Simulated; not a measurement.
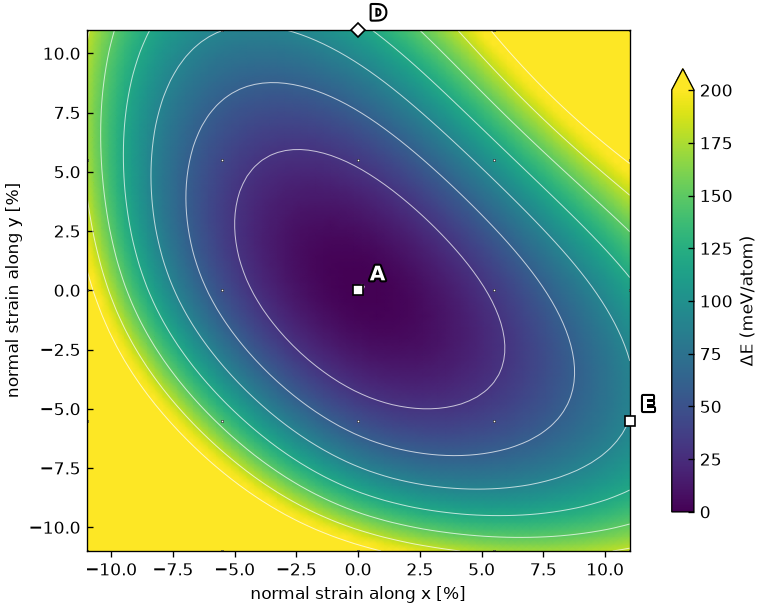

TiRh (P4/mmm, No. 123; 2 atoms in the cell). The energy is mapped over two homogeneous strains (x along [1 0 0], y along [0 1 0], z along [0 0 1] of the conventional cell). The first coordinate is: normal strain along x; the second: normal strain along y. Nothing is relaxed (symmetry fixes all fractional coordinates). Grid: 5 × 5 points; 15 points were computed and 10 follow by symmetry. Points are written as (first, second). All energies are given in meV/atom relative to the lowest grid point. These are results of DFT r2SCAN, scalar-relativistic, plane waves, PAW, not measurements. Settings: cutoff 520 eV, k-mesh 16×16×14 in the order of the run's cell vectors, methfessel-paxton smearing 0.2 eV, no spin polarisation.

Drawn: a smooth colour map with a few white contour lines, dots at the grid points, one colour for all values above the top of the scale, lettered points. Between grid points the surface is interpolated.

Q: Which space group has the cell at each letter?

A: A: P4/mmm; D: Pmmm; E: Pmmm.

Q: Rank the lettered points by energy, lowest first.

A: A (0 meV/atom), E (90 meV/atom), D (113 meV/atom).

Timing: the run behind this (2 atoms in its input) needed 5 min of wall time on one thread of Intel Xeon 6975P-C (Granite Rapids). The command was `dft run input.yaml --threads 1 --pin off --max-ram 2048MiB --backend cpu --events-out ev --progress --plain --runs-dir out`. The host was shared, and the program was a development build.
